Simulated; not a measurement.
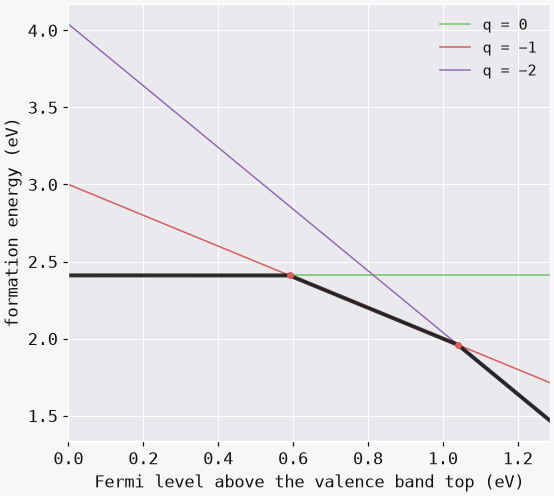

The plot gives the computed formation energy of each charge state against the Fermi level for substitution (removed P, added Ga) in GaP. The thick line follows the lowest charge state; the axis spans the host's computed gap.

Starting cell:
```yaml
crystal:
  lattice:
    - [3.88110, 0.00000, 0.00000]
    - [-1.94050, 3.36110, 0.00000]
    - [0.00000, 0.00000, 6.39380]
  atoms:
    - { symbol: Ga, position: [0.66667, 0.33333, 0.50000] }
    - { symbol: Ga, position: [0.33333, 0.66667, 0.00000] }
    - { symbol: P, position: [0.66667, 0.33333, 0.87400] }
    - { symbol: P, position: [0.33333, 0.66667, 0.37400] }
```

Computed with an electronic-structure code: charge states of a point defect in a periodic supercell, each relaxed, energies over the elements' standard states with the Fermi level at the host's valence band top, point-charge and potential alignment terms added, no band filling term, levels over that top; plane waves with PAW datasets; energies extrapolated to zero smearing. Level: PBE, allowed.

- host atoms in supercell: 36
- wave cutoff: 420 eV
- k mesh: 2×2×2
- occupations: Gaussian
- smearing width: 0.01 eV
- k shift: (0.5, 0.5, 0.5) (mesh steps)
- start displacement: 0.05 Å
- defect kind: substitution
- removed element: P
- added element: Ga
- defect place: (0.6667, 0.3333, 0.874) (fraction of the host cell vector)
- host gap: 1.287 eV
- static dielectric xx yy zz: (12.17, 12.17, 12.96)

### Where do the charge transition levels lie?

The stable charge changes at 0.59 eV (0/−1) and 1.04 eV (−1/−2) above the valence band top.

### Which charge is stable in p-type, intrinsic and n-type conditions?

Of the charges run, the lowest is 0 at the valence band top, −1 at mid-gap and −2 at the conduction band bottom, 1.29 eV higher.

Keep in mind: a crossing between the sampled k points may be missed; bands overlap; charged cell in a neutralising background; coarse k mesh; narrow smearing for a metal; potential alignment in doubt; random start near the defect, other minima possible; small supercell; starting moments lost.

The computed values:

| charge | formation energy with the Fermi level at the valence band top (eV) |
| --- | --- |
| 0 | 2.41 |
| −1 | 3.00 |
| −2 | 4.04 |

Wall-clock times with 36 atoms in the input: PBE single point, 12 s on 4 threads of Arm Neoverse V1; PBE relaxation (3 runs), 2.2 to 5.7 min each on 4 threads of Arm Neoverse V2. Launch command: `dft run input.yaml --threads 4 --pin off --max-ram 10240MiB --backend cpu --events-out ev --progress --plain --runs-dir out`. This isn't a like-for-like benchmark. The machines were shared, so the times are rough. The program was a development build.
